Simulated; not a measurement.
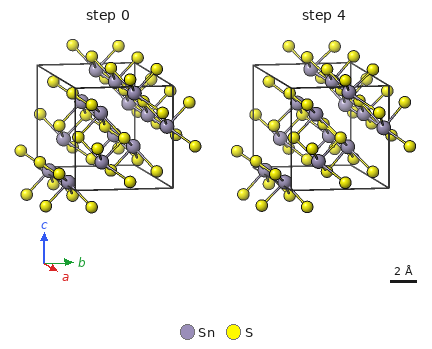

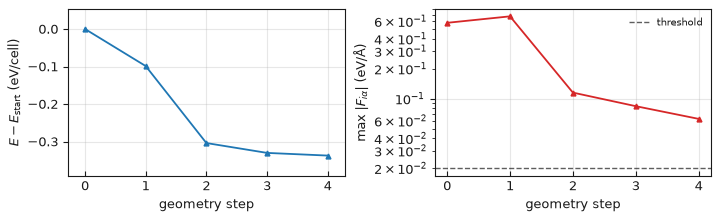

First and last geometry of a relaxation of a defect cell of composition Sn$_{11}$S$_{12}$, with the history of the run. Style: ball-and-stick. Shown: the cell of the calculation (origin shifted), slightly off an axis.

Case: Sn vacancy, atoms relaxed.

Theory: DFT PBEsol, scalar-relativistic, plane waves, PAW.

The input:
```yaml
crystal:
  lattice:
    - [0.0, 0.0, 8.078375143]
    - [6.0569048865, 5.6517443796, 0.0]
    - [-6.0569048865, 5.6517443796, 0.0]
  atoms:
    - { symbol: Sn, position: [0.625, 0.1232485851, 0.1232485851] }
    - { symbol: Sn, position: [0.125, 0.7899152518, 0.4565819184] }
    - { symbol: Sn, position: [0.625, 0.7899152518, 0.4565819184] }
    - { symbol: Sn, position: [0.125, 0.4565819184, 0.7899152518] }
    - { symbol: Sn, position: [0.625, 0.4565819184, 0.7899152518] }
    - { symbol: Sn, position: [0.375, 0.8767514149, 0.8767514149] }
    - { symbol: Sn, position: [0.875, 0.8767514149, 0.8767514149] }
    - { symbol: Sn, position: [0.375, 0.5434180816, 0.2100847482] }
    - { symbol: Sn, position: [0.875, 0.5434180816, 0.2100847482] }
    - { symbol: Sn, position: [0.375, 0.2100847482, 0.5434180816] }
    - { symbol: Sn, position: [0.875, 0.2100847482, 0.5434180816] }
    - { symbol: S, position: [0.125, 0.3522458578, 0.3522458578] }
    - { symbol: S, position: [0.625, 0.3522458578, 0.3522458578] }
    - { symbol: S, position: [0.125, 0.0189125245, 0.6855791911] }
    - { symbol: S, position: [0.625, 0.0189125245, 0.6855791911] }
    - { symbol: S, position: [0.125, 0.6855791911, 0.0189125245] }
    - { symbol: S, position: [0.625, 0.6855791911, 0.0189125245] }
    - { symbol: S, position: [0.375, 0.6477541422, 0.6477541422] }
    - { symbol: S, position: [0.875, 0.6477541422, 0.6477541422] }
    - { symbol: S, position: [0.375, 0.3144208089, 0.9810874755] }
    - { symbol: S, position: [0.875, 0.3144208089, 0.9810874755] }
    - { symbol: S, position: [0.375, 0.9810874755, 0.3144208089] }
    - { symbol: S, position: [0.875, 0.9810874755, 0.3144208089] }
basis:
  ecutwfc: 420
kpoints:
  mp_grid: { grid: [4, 4, 4] }
hamiltonian:
  xc: pbesol
scf:
  occupations: { method: gaussian, width: 0.1 }
output:
  forces: true
  stress: true
  eigenvalues: true
  write_density: true
  write_potential: true
  elf: true
  volumetric_format: npy
relax:
  adjacent_minimum: "off"
  f_tol: 0.02
  max_steps: 50
```

Launched with:
```bash
dft run input.yaml --threads 4 --pin off --max-ram 9216MiB --backend cpu --events-out ev --progress --plain --runs-dir out
```

**Did the run converge, and what did it change?**

The run was cut off at its time limit before it had confirmed the relaxation, so the last structure need not be the relaxed one. The largest move is that of S12, 0.28 Å along [0 1 1]. Largest moves by element: S 0.28 Å, Sn 0.14 Å. The cell doesn't change. Among the contacts that change: Sn3–S22 2.869 → 2.692 Å, Sn3–S18 2.869 → 3.023 Å, Sn10–S15 2.869 → 2.968 Å, Sn2–S18 2.869 → 2.772 Å. Among the angles between lasting bonds that change: S12–Sn8–S20 84.5° → 95.7°, S12–Sn8–S17 168.9° → 178.5°, Sn8–S12–Sn11 168.9° → 175.7°. After 4 geometry steps the energy has fallen by 0.337 eV per cell of the calculation. The largest force component goes from 0.58 to 0.063 eV/Å. The run took 5.7 min on 4 threads of Arm Neoverse V2, on a shared host, peak memory 2.3 GiB.

Limits of the set-up: the periodic images lie only 8.1 Å apart, so the values are limited by the cell's size.
